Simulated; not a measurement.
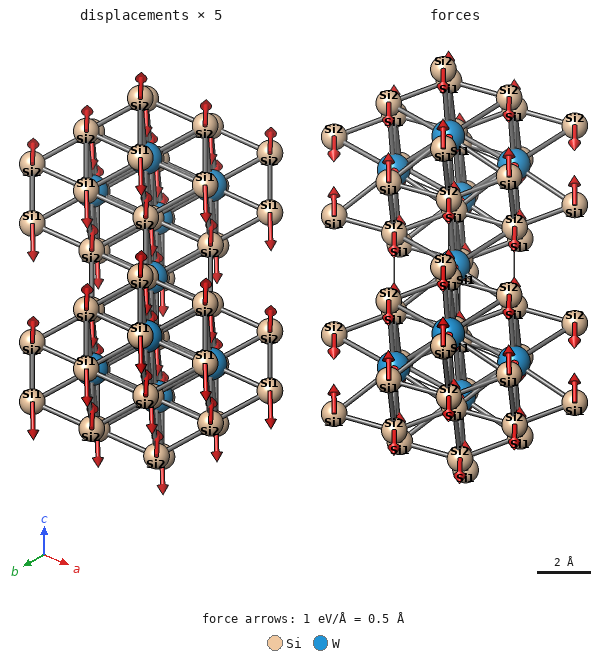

Left: a symmetric starting cell of Si$_{2}$W, with red arrows for the displacements applied to it (without the part that the change of the cell carries along). Right: the displaced structure with the computed forces. Besides, the cell is strained by +10.9 % along c, +2.6 % along [1 1 0], +1.3 % along [1 −1 0] (volume +15.2 %). Style: ball-and-stick. Shown: the conventional cell (2 times the calculation's cell), from a free direction. Lengths and directions refer to the drawn axes.

Level of theory: DFT PBEsol, scalar-relativistic, plane waves, PAW. Set-up: plane-wave cutoff 420 eV; k-point mesh 16 × 16 × 16; occupations gaussian; smearing width 0.1 eV; no spin polarisation.

Where do the forces point?

Atoms are displaced by up to 0.30 Å (root mean square over those that move 0.27 Å) relative to the cell: W 0.19 Å along [−1 −1 0]. No relaxation follows. The starting cell wasn't computed here and needn't be at equilibrium, so the pressure needn't be due to the change alone. Near-neighbour distances before and after: Si–Si 2.623 → 2.459 to 3.499 Å, Si–W 2.625 → 2.636 to 3.144 Å. The space group (tolerance 0.01 Å) goes from I4/mmm (No. 139) to Fmm2 (No. 42). The pressure is −19.9 GPa (not all of it need come from the change, since the unchanged cell can be under pressure at this level too). The principal stresses (compression positive) are −11.0 GPa along [1 1 0], −11.3 GPa along [1 −1 0], −37.5 GPa along c. The largest forces, 2.5 eV/Å, act on 2 Si atoms of the calculation's cell. The forces mostly point back along the displacements (cosine −0.96).

Cost: the PBEsol single point behind this (3 atoms in its input) took 38 s of wall time on one thread (processor not recorded). The program was a development build.
